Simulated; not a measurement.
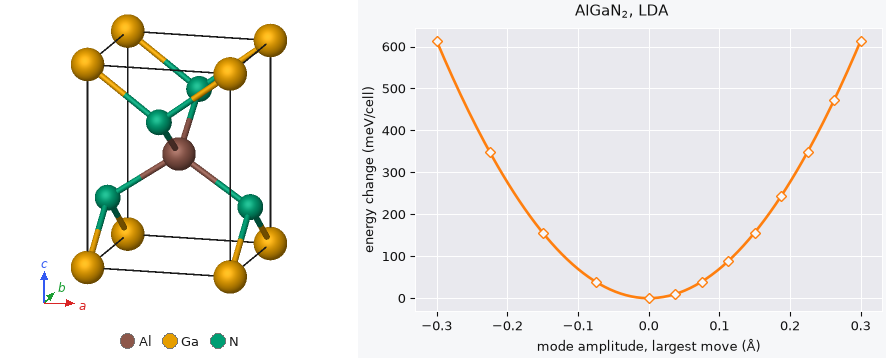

Plotted: energy change against mode amplitude for AlGaN₂, space group P-4m2 (No. 115). The cell is drawn beside the plot.

The given structure:
```yaml
crystal:
  lattice:
    - [3.14088, 0.00000, 0.00000]
    - [0.00000, 3.14088, 0.00000]
    - [0.00000, 0.00000, 4.42384]
  atoms:
    - { symbol: Al, position: [0.50000, 0.50000, 0.50000] }
    - { symbol: Ga, position: [0.00000, 0.00000, 0.00000] }
    - { symbol: N, position: [0.50000, 0.00000, 0.73826] }
    - { symbol: N, position: [0.00000, 0.50000, 0.26174] }
```

Displacement pattern for amplitude 1 (x, y, z for each atom, in the order of the cell):
| atom | x | y | z |
| --- | --- | --- | --- |
| Al1 | 0.71 | 0.71 | 0.00 |
| Ga2 | −0.39 | −0.39 | 0.00 |
| N3 | −0.04 | 0.60 | 0.00 |
| N4 | 0.60 | −0.04 | 0.00 |

How it was computed, with an electronic-structure code: a normal mode of the cell frozen into a crystal at growing amplitude, by plane-wave density functional theory with PAW datasets, free energies less that of the undisturbed cell, pressure positive in compression; scalar-relativistic. Level: LDA, no spin polarisation.

wave cutoff 420 eV; k mesh 8×8×6; occupations Gaussian; smearing width 0.05 eV; k shift (0, 0, 0) (mesh steps); start as given.

The points at mode amplitude −0.225, −0.075, 0.15 and 0.3 follow from computed ones by symmetry.

From this curve and the settings, what does the calculation give for the force along the mode, pressure and gap on the k mesh at the same points?

The force along the mode falls from 3.99 eV/Å at mode amplitude −0.3000 Å to −3.99 eV/Å at 0.3000 Å, and changes sign near 0.000 Å. The pressure goes from −5.336 GPa at mode amplitude −0.3000 Å to −5.336 GPa at 0.3000 Å, not monotonically, with a high of −4.971 GPa at 0.0000 Å. The gap on the k mesh stays open and runs from 2.581 eV at mode amplitude −0.3000 Å to 2.581 eV at 0.3000 Å, with its largest value, 2.856 eV, at 0.0000 Å.

```json
{"mode amplitude, largest move (Å)": "-0.3000", "force along the mode (eV/Å)": "3.99", "pressure (GPa)": "-5.336", "gap on the k mesh (eV)": "2.581"}
{"mode amplitude, largest move (Å)": "-0.2250", "force along the mode (eV/Å)": "3.06", "pressure (GPa)": "-5.186", "gap on the k mesh (eV)": "2.694"}
{"mode amplitude, largest move (Å)": "-0.1500", "force along the mode (eV/Å)": "2.07", "pressure (GPa)": "-5.068", "gap on the k mesh (eV)": "2.782"}
{"mode amplitude, largest move (Å)": "-0.0750", "force along the mode (eV/Å)": "1.05", "pressure (GPa)": "-4.995", "gap on the k mesh (eV)": "2.837"}
{"mode amplitude, largest move (Å)": "0.0000", "force along the mode (eV/Å)": "0.00", "pressure (GPa)": "-4.971", "gap on the k mesh (eV)": "2.856"}
{"mode amplitude, largest move (Å)": "0.0375", "force along the mode (eV/Å)": "-0.52", "pressure (GPa)": "-4.977", "gap on the k mesh (eV)": "2.852"}
{"mode amplitude, largest move (Å)": "0.0750", "force along the mode (eV/Å)": "-1.05", "pressure (GPa)": "-4.995", "gap on the k mesh (eV)": "2.837"}
{"mode amplitude, largest move (Å)": "0.1125", "force along the mode (eV/Å)": "-1.56", "pressure (GPa)": "-5.026", "gap on the k mesh (eV)": "2.814"}
{"mode amplitude, largest move (Å)": "0.1500", "force along the mode (eV/Å)": "-2.07", "pressure (GPa)": "-5.068", "gap on the k mesh (eV)": "2.782"}
{"mode amplitude, largest move (Å)": "0.1875", "force along the mode (eV/Å)": "-2.57", "pressure (GPa)": "-5.122", "gap on the k mesh (eV)": "2.742"}
{"mode amplitude, largest move (Å)": "0.2250", "force along the mode (eV/Å)": "-3.06", "pressure (GPa)": "-5.186", "gap on the k mesh (eV)": "2.694"}
{"mode amplitude, largest move (Å)": "0.2625", "force along the mode (eV/Å)": "-3.53", "pressure (GPa)": "-5.258", "gap on the k mesh (eV)": "2.640"}
{"mode amplitude, largest move (Å)": "0.3000", "force along the mode (eV/Å)": "-3.99", "pressure (GPa)": "-5.336", "gap on the k mesh (eV)": "2.581"}
```

Limits of the calculation: reference crystal is not relaxed.

Timing: 9 of the runs behind this (LDA single point; inputs of 4 atoms) took 3.2 to 15 s of wall time each (median 3.6 s), on 1 to 2 threads of Arm Neoverse V2 or Intel Xeon at 2.5 GHz (Skylake/Cascade Lake). Launch command of the longest: `dft run input.yaml --threads 1 --pin off --max-ram 2560MiB --backend cpu --events-out ev --progress --plain --runs-dir out`. The hosts were shared, and the program was a development build.
